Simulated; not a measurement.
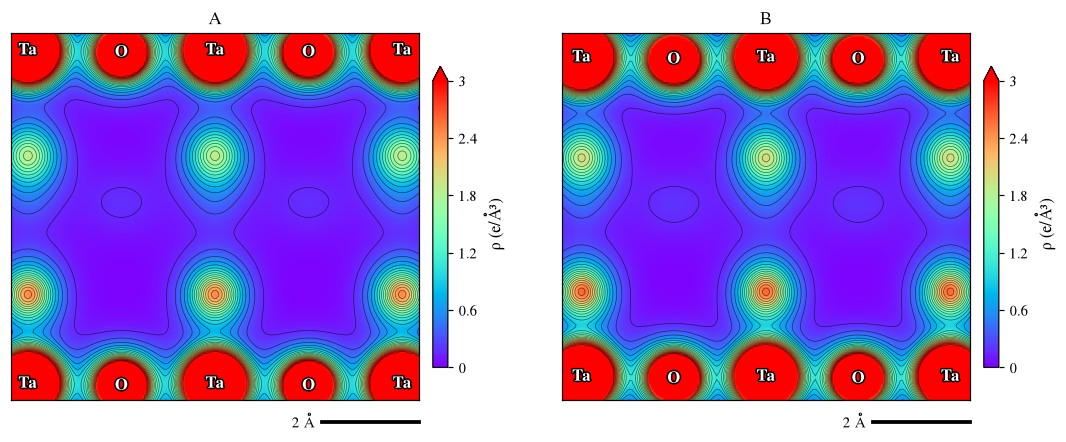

Ta2O5. The valence charge density (pseudo) of two cells that differ in size and shape, on the (100) plane of each (indices in the axes of the calculation cell), at one length scale and on one colour scale: A has 14.0 Å³ an atom and B 13.0.

Space group P2/m; a cell that goes back to a database of computed crystals (as listed there, or changed since), not necessarily the ambient phase.

Computed with an electronic-structure code, DFT PBEsol, scalar-relativistic, plane waves, PAW.

The density is the valence pseudo-density of a PAW calculation; it isn't the true density close to the nuclei.

The larger cell:

```yaml
crystal:
  lattice:
    - [3.83938, 0.00000, -0.02780]
    - [0.00000, 3.85982, 0.00000]
    - [-1.86453, 0.00000, 6.61508]
  atoms:
    - { symbol: Ta, position: [0.64637, 0.00000, 0.79215] }
    - { symbol: Ta, position: [0.35363, 0.00000, 0.20785] }
    - { symbol: O, position: [0.65055, 0.50000, 0.79907] }
    - { symbol: O, position: [0.34945, 0.50000, 0.20093] }
    - { symbol: O, position: [0.18550, 0.00000, 0.87029] }
    - { symbol: O, position: [0.81450, 0.00000, 0.12971] }
    - { symbol: O, position: [0.50000, 0.00000, 0.50000] }
```

The smaller cell: a = 3.782 Å, b = 3.802 Å, c = 6.583 Å, α = 90.00°, β = 106.60°, γ = 90.00°.

Q: What changes from the larger cell to the smaller?

A: From the larger cell to the smaller, one Ta–O contact goes from 1.93 to 1.90 Å, and the density at its midpoint from 1 to 1.1 e/Å³; the pressure goes from −3.1 to 16 GPa; the Kohn–Sham gap goes from 2.2 eV to 2.3 eV.

Cost: of two timed runs behind this (PBEsol single point; inputs of 7 atoms), the shorter took 3.6 s of wall time and the longer 3.8 s, on 2 threads of AMD EPYC 9R45 (Zen 5). Launch command: `dft run input.yaml --threads 2 --pin off --max-ram 5120MiB --backend cpu --events-out ev --progress --plain --runs-dir out`. The hosts were shared, so the times are rough. The program was a development build.
